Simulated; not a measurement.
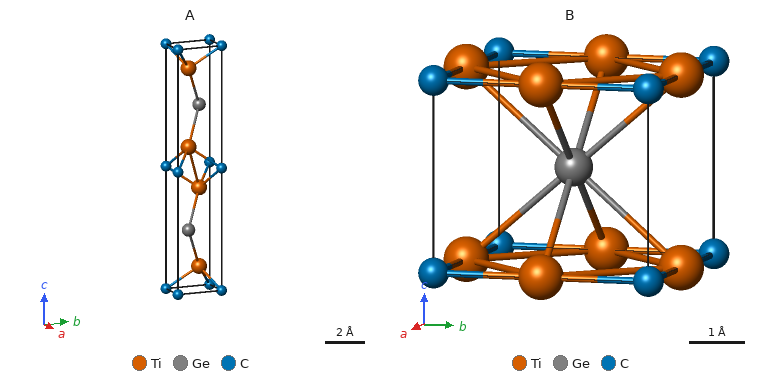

Two structures of Ti$_{2}$GeC, each relaxed to rest (conventional cells in solid outline, small ones repeated, not to one scale). Method: DFT PBEsol, scalar-relativistic, plane waves, PAW, without spin polarisation.

Question: Which two forms are compared?

Answer: A: 8 atoms a cell on a primitive hexagonal lattice, P6_3/mmc. B: 4 atoms a cell on a primitive tetragonal lattice, P4/mmm.

Question: Which of the two does the method prefer?

Answer: A is lower, by 710 meV/atom at this level of theory (energies at zero smearing). Volumes: A 13.0, B 14.9 Å³/atom.

One or both may be structure types tried for this composition rather than known phases.

Timing: of two timed runs behind this (PBEsol cell relaxation; inputs of 4 to 8 atoms), the shorter took 77 s of wall time and the longer 95 s, on one thread of Arm Neoverse V1. The hosts were shared, and the program was a development build.
